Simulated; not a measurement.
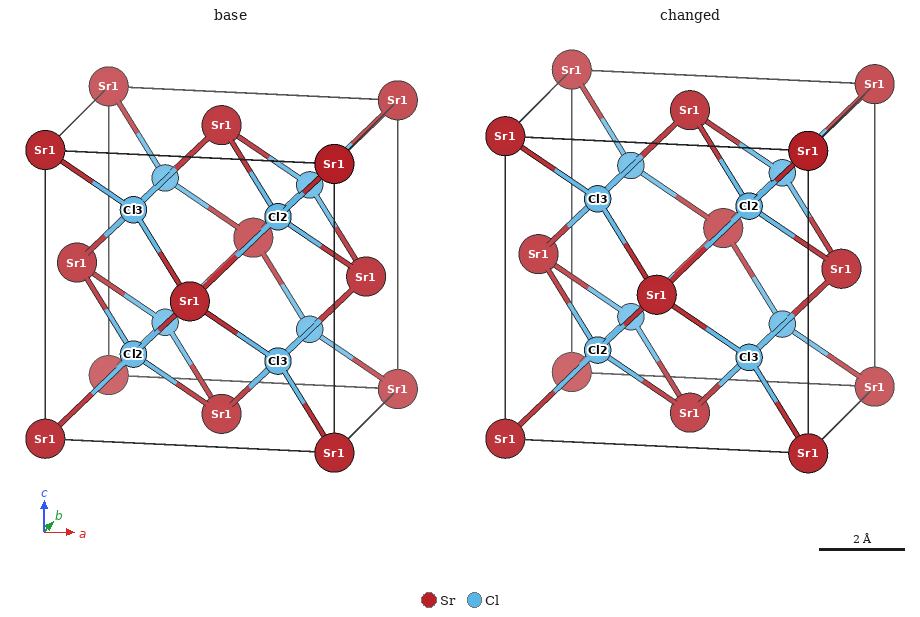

Left: a symmetric starting cell of SrCl2. Right: the same structure after one change, at the same scale. Style: ball-and-stick. Shown: the conventional cell (4 times the calculation's cell), slightly off an axis. Lengths and directions refer to the drawn axes.

Level of theory: DFT PBE, scalar-relativistic, plane waves, PAW. Set-up: plane-wave cutoff 420 eV; k-point mesh 6 × 6 × 6; occupations gaussian; smearing width 0.02 eV; no spin polarisation.

What was changed?

All lengths are scaled by +4.8 % (volume +15.0 %), the atoms keeping their fractional coordinates. No relaxation follows. The starting cell wasn't computed here and needn't be at equilibrium, so the pressure needn't be due to the change alone.

How do the computed properties respond?

The pressure is −2.9 GPa (not all of it need come from the change, since the unchanged cell can be under pressure at this level too). All forces vanish by symmetry. Among the bonded contacts that change: Cl–Sr 3.019 → 3.163 Å. The space group stays Fm-3m (No. 225).

Cost: the PBE single point behind this (3 atoms in its input) needed 2 s (wall time) on one thread (processor not recorded). The program was a development build.
